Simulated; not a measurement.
**Single-point calculation of AlAs**

AlAs (F-43m, 2 atoms in the cell), computed with DFT, revPBE, plane waves, PAW, no spin polarisation.

The structure was made by swapping elements on the sites of another compound; it need not be a known phase.

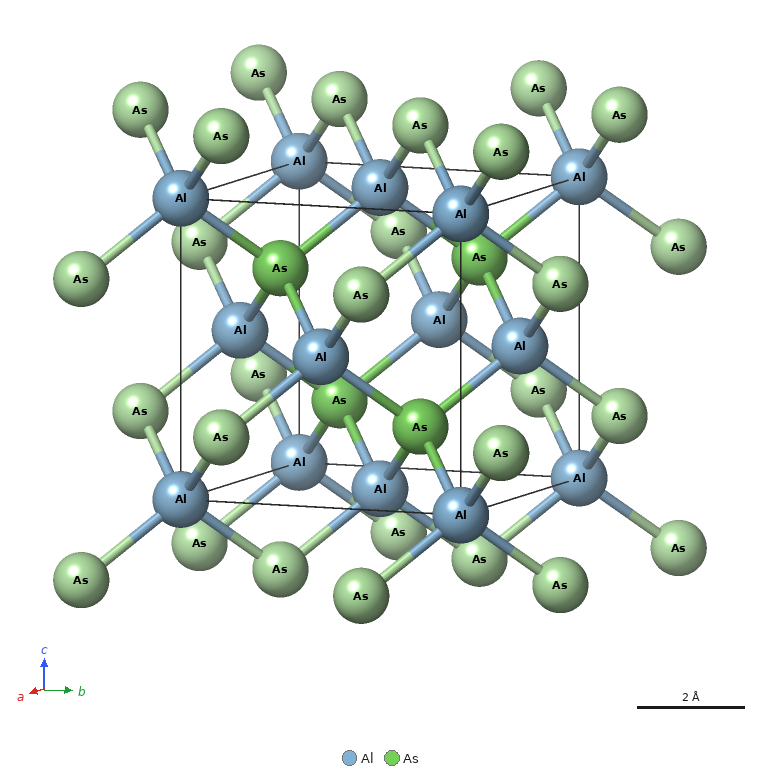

Fig. 1: The structure as given in the input (ball-and-stick view of the cell 4 times as large as that of the calculation, set on its symmetry axes, seen slightly off an axis; neighbours outside the cell are drawn fainter). Near neighbours in the crystal (not all of them lie inside the picture): Al has 4 As at 2.48 Å; As has 4 Al at 2.48 Å.

Input file
```yaml
crystal:
  lattice:
    - [0.0, 2.8633507209, 2.8633507209]
    - [2.8633507209, 0.0, 2.8633507209]
    - [2.8633507209, 2.8633507209, 0.0]
  atoms:
    - { symbol: Al, position: [0.0, 0.0, 0.0] }
    - { symbol: As, position: [0.75, 0.75, 0.75] }
kpoints:
  mp_grid: { grid: [8, 8, 8] }
hamiltonian:
  xc: revpbe
scf:
  occupations: { method: gaussian, width: 0.02 }
  mixing: { algorithm: msr1, beta: 0.7, ndim: 2 }
output:
  forces: true
  eigenvalues: true
  stress: true
```

Hardware: 1 thread of Intel Xeon @ 2.90GHz (Ice Lake), 192 GiB of memory available, shared host.

Command:
```bash
dft run input.yaml --threads 1 --pin off --max-ram 2560MiB --backend cpu --events-out ev --progress --plain --runs-dir out
```

What the program printed
```
Engine: dft, x86_64-unknown-linux-gnu
Pseudopotentials: kind: paw
Pseudopotential: Al, paw, valence charge 3, recommended cutoff 420 eV (normal), Al.paw
Pseudopotential: As, paw, valence charge 15, recommended cutoff 420 eV (normal), As.paw
Functional definition: revPBE
  parameter kappa = 1.245
  parameter beta = 0.06672455060314922
  exchange = pbe_x(kappa = kappa, mu = beta*pi^2/3)
  correlation = pbe_c(beta = beta)
Crystal: 2 atoms, lattice volume = 46.952 Å³
Basis set: ecut = 420 eV, 941 PW (Γ), exchange–correlation on 60×60×60 points (8 copies of the dense FFT grid, shifted against one another)
Bands: 13, of which v1, the nominal top of the filled ones, is band 9 counted from 1 (8 counted from 0)
Symmetry: 24 space group operations
Space group: F-43m (ITA 216), of the structure as read, at distance tolerance 3.6e-5 Å
k-points: 29 of 512 (time reversal used)
Non-local potential: Al, projectors of the file, l = 0: 2, l = 1: 2, l = 2: 1
Non-local potential: As, projectors of the file, l = 0: 2, l = 1: 2, l = 2: 3, l = 3: 1
PAW form: soft (Blöchl's): semilocal exchange-correlation on the pseudo side does not see the compensation charge
PAW frozen core: Al, regenerated for the run's functional, and the local potential with it (the file was generated under x = pbe(κ = 0.804, μ = 0.2195149727645171), c = pbe(β = 0.06672455060314922))
PAW frozen core: As, regenerated for the run's functional, and the local potential with it (the file was generated under x = pbe(κ = 0.804, μ = 0.2195149727645171), c = pbe(β = 0.06672455060314922))
PAW one-centre angular grid: Al, 110 points (default); XC on 64 Gauss nodes
PAW one-centre angular grid: As, 590 points (default); XC on 64 Gauss nodes
Initial density: superposition of atomic densities (neutral atoms: chi_scale 0, normalization atom), corrected by the library's trained network
Initial wavefunctions: pseudopotential atomic-orbital guess
Functional: x = revpbe(κ = 1.245, μ = 0.2195149727645171), c = pbe(β = 0.06672455060314922)
SCF iter   1: F=—  HF=-5400.918054 eV  |F-HF|=—  |Δ(HF+E_count)|=         —  Δρ=1.63e-3  dr2=1.77e-3  ethr=1.77e-3  ⟨swp⟩=6.0  Hψ=2325  notcnv=0
preconditioner: auto → Resta (q_TF=auto, 2.325 Å⁻¹)  ε∞=3.5  [insulator: Δε(μ)=1.535 eV  Ē_g=9.757 eV  σ=0.020 eV  W_gap=1.00  n_scr=14 (ndim 2)  ℏωp=15.3 eV  f_vac=0.008  D(μ)=0.00/eV (n_scr^D=0)  ε∞_Penn≈3.5]
SCF iter   2: F=—  HF=-5400.917441 eV  |F-HF|=—  |Δ(HF+E_count)|=   6.13e-4  Δρ=6.15e-4  dr2=3.17e-4  ethr=9.85e-6  ⟨swp⟩=2.9  Hψ=913  notcnv=0
SCF iter   3: F=—  HF=-5400.917387 eV  |F-HF|=—  |Δ(HF+E_count)|=   5.35e-5  Δρ=1.66e-4  dr2=2.30e-5  ethr=1.76e-6  ⟨swp⟩=2.0  Hψ=749  notcnv=0
SCF iter   4: F=—  HF=-5400.917348 eV  |F-HF|=—  |Δ(HF+E_count)|=   3.96e-5  Δρ=1.26e-4  dr2=1.48e-5  ethr=1.28e-7  ⟨swp⟩=2.0  Hψ=638  notcnv=0
SCF iter   5: F=—  HF=-5400.917354 eV  |F-HF|=—  |Δ(HF+E_count)|=   5.87e-6  Δρ=6.31e-5  dr2=3.92e-6  ethr=8.21e-8  ⟨swp⟩=2.0  Hψ=638  notcnv=0
SCF iter   6: F=—  HF=-5400.917354 eV  |F-HF|=—  |Δ(HF+E_count)|=   9.54e-7  Δρ=2.08e-5  dr2=4.40e-7  ethr=2.18e-8  ⟨swp⟩=2.0  Hψ=467  notcnv=0
SCF iter   7: F=—  HF=-5400.917355 eV  |F-HF|=—  |Δ(HF+E_count)|=   1.69e-7  Δρ=6.76e-6  dr2=2.47e-8  ethr=5.56e-10  ⟨swp⟩=5.9  Hψ=1845  notcnv=0
SCF iter   8: F=-5400.917355 eV  HF=-5400.917355 eV  |F-HF|=2.29e-8  |Δ(HF+E_count)|=   4.33e-8  Δρ=3.46e-6  dr2=9.75e-9  ethr=1.37e-10  ⟨swp⟩=4.0  Hψ=1131  notcnv=0
SCF 1 converged in 8 iterations: F = -5400.917355 eV  dr2 = 9.75e-9
  greatest PAW one-centre occupation: 0.999 electrons in one spin orbital (limit 2), on the As atom at site 1 (counted from 0), in its partial waves of l = 2
```

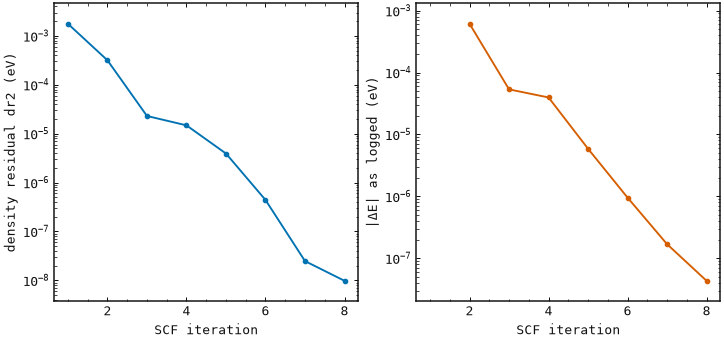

Fig. 2: Convergence of the self-consistent field: density residual dr2 and size of the energy change against the SCF iteration. The residual falls at every step.

```
SCF converged after 8 iterations
Free energy (F): -5400.917355 eV
Harris-Foulkes:  -5400.917355 eV  (|F-HF|=2.29e-8)
Internal energy: -5400.917355 eV  (E = F + TS)
E sigma→0 (E₀):  -5400.917355 eV
Fermi energy:    6.842171 eV
--- Per-component energies (eV) ---
  E_band       = -270.756197
  E_kinetic    = 125.744815
  E_local      = -2139.149043  (includes V_loc(G=0)·N_el)
  E_nonlocal   = -661.370869
  E_hartree    = 1141.265666
  E_xc         = -118.788761
  E_vxc        = -107.689485  (∫ρ·V_xc dr)
  E_paw        = -2308.859585  (= ΣΔE_a)
  E_vpaw       = 229.175347  (= ΣTr[D̂ρ^β])
  E_aug_tail   = 0.000007  (compensation charges beyond the density's cutoff)
  E_ewald      = -1439.576909
  E_core_change = -0.182676  (= ΣΔE_core)
  E_smearing   = -0.000000  (= −TS)
  E_closure    = -0.000000  (closes the sum)
  Σ components = -5400.917355   (vs F -5400.917355, Δ=0.00e0)
--- Forces (eV/Å), atoms counted from 1 ---
  atom   1  Al    -0.00000000     0.00000000     0.00000000
  atom   2  As     0.00000000    -0.00000000    -0.00000000
  max |Σ_I F_I| component: 1.69e-16 eV/Å
--- Stress (GPa, compression-positive) ---
        1.180429      -0.000000      -0.000000
       -0.000000       1.180429       0.000000
       -0.000000       0.000000       1.180429
  P = ⅓ Tr σ = 1.1804 GPa (11.804 kbar)
--- Band table (eV; the first three rows and the last of 29) ---
  k-point 0: bands = ["-28.2807", "-28.2807", "-28.2807", "-28.2713", "-28.2713", "-5.5854", "6.0623", "6.0623", "6.0623", "7.9445", "10.3267", "10.3267", "10.3267"]
  k-point 1: bands = ["-28.2806", "-28.2806", "-28.2806", "-28.2712", "-28.2712", "-5.4397", "4.6607", "5.9079", "5.9079", "8.7232", "10.5993", "10.5993", "10.6999"]
  k-point 2: bands = ["-28.2805", "-28.2803", "-28.2803", "-28.2712", "-28.2712", "-5.0367", "2.7674", "5.6013", "5.6013", "8.6081", "10.9432", "10.9432", "12.3819"]
  k-point 28: bands = ["-28.2804", "-28.2800", "-28.2791", "-28.2714", "-28.2708", "-3.7047", "1.1003", "3.0385", "3.3754", "10.4255", "11.5747", "11.6941", "12.1442"]
```

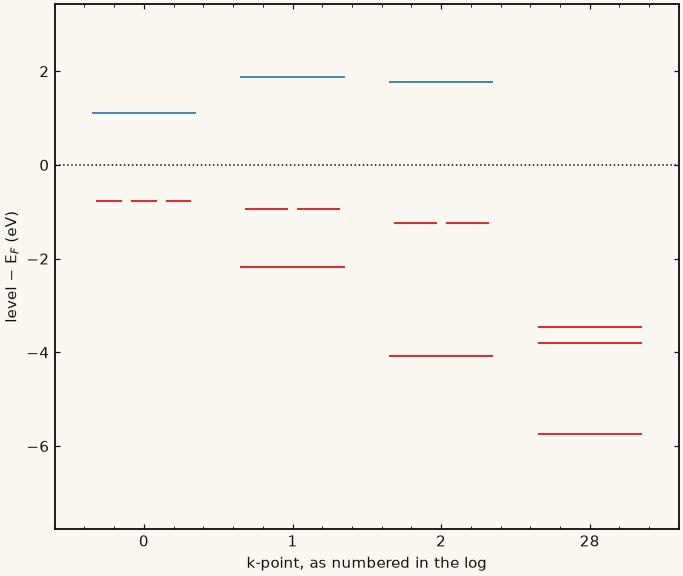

Fig. 3: Kohn–Sham levels near the Fermi level (dotted) at the few k-points that the log prints; levels within 0.02 eV of each other stand side by side. Among these points the highest filled and lowest empty levels are 1.88 eV apart; the gap on the full mesh, 1.56 eV, has an edge at a point that isn't printed.

Key numbers

| quantity | value |
| --- | --- |
| outcome | converged |
| space group (tolerance 0.01 Å) | F-43m (216) |
| electrons treated | 18 |
| free energy | −5400.9174 eV |
| Fermi energy | 6.842 eV |
| gap on the k-point mesh | 1.56 eV |
| pressure | 1.18 GPa |
| largest force (length of the vector) | under 0.001 eV/Å |
| wall time | 1.9 s |
| peak memory | 0.36 GiB |

Remarks

Settings chosen away from the usual ones: scf.mixing.algorithm set to msr1; scf.mixing.beta set to 0.7; scf.mixing.ndim set to 2; hamiltonian.xc set to revpbe (from pbe); basis.ecutwfc removed.
